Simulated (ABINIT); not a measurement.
**Geometry relaxation of TiRh (part 4 of 4)**

Continued. System: TiRh (P4/mmm, 2 atoms in the cell). Method: Kohn-Sham DFT of a periodic cell, LDA, JTH PAW LDA v2.0, no spin polarisation (ABINIT 10.8.3); cutoff 435.38 eV, 9×9×8 k-mesh, fermi-dirac of 0.05 eV. The structure derives from an entry of the Crystallography Open Database.

Geometry of the input (Å; fractional positions):
```
2.9880  0.0000  0.0000
0.0000  2.9880  0.0000
0.0000  0.0000  3.3500
Rh 0.0000  0.0000  0.0000
Ti 0.5000  0.5000  0.5000
```

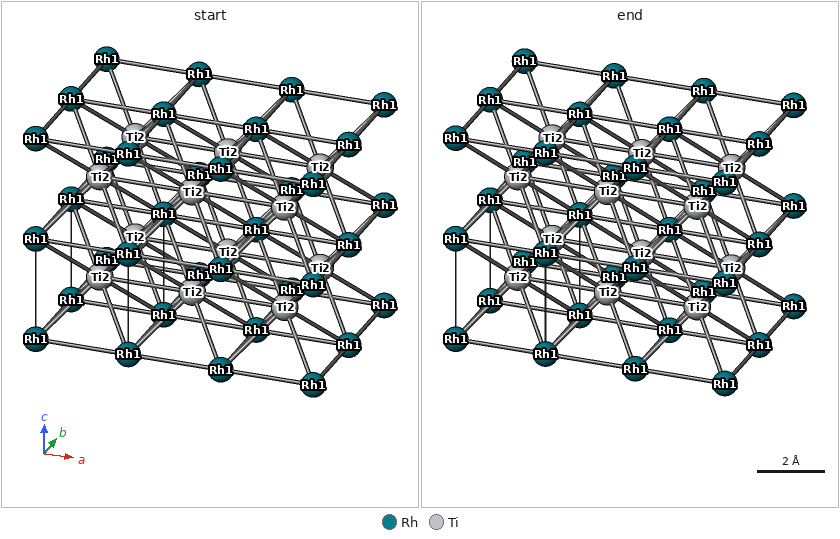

**Figure 1.** Before (left) and after (right) the relaxation, at one scale (ball-and-stick view of the cell of the calculation, repeated 3 × 2 × 2, seen at an oblique angle). No atom moves by more than 0.005 Å relative to the cell. The drawn cell changes as follows: a = b 2.988 → 2.898 Å (−3.0 %), c 3.350 → 3.358 Å (+0.2 %); the volume changes by −5.7 %. Distances before and after: Rh1–Rh1 2.988 → 2.898 Å, Ti2–Ti2 2.988 → 2.898 Å, Rh1–Ti2 2.696 → 2.649 Å. The space group stays P4/mmm (No. 123). After 6 geometry steps the energy has fallen by 36.0 meV per atom. All forces vanish by symmetry, so only the cell relaxes. (Atoms are counted from 1 in the order of the input.)

A run of the LDA cell relaxation behind this (2 atoms in its input) took 2 min of wall time on one thread of AMD EPYC 9R45 (Zen 5). Launch command: `abinit run.abi > log 2>&1`. The host was shared, so the time is rough.
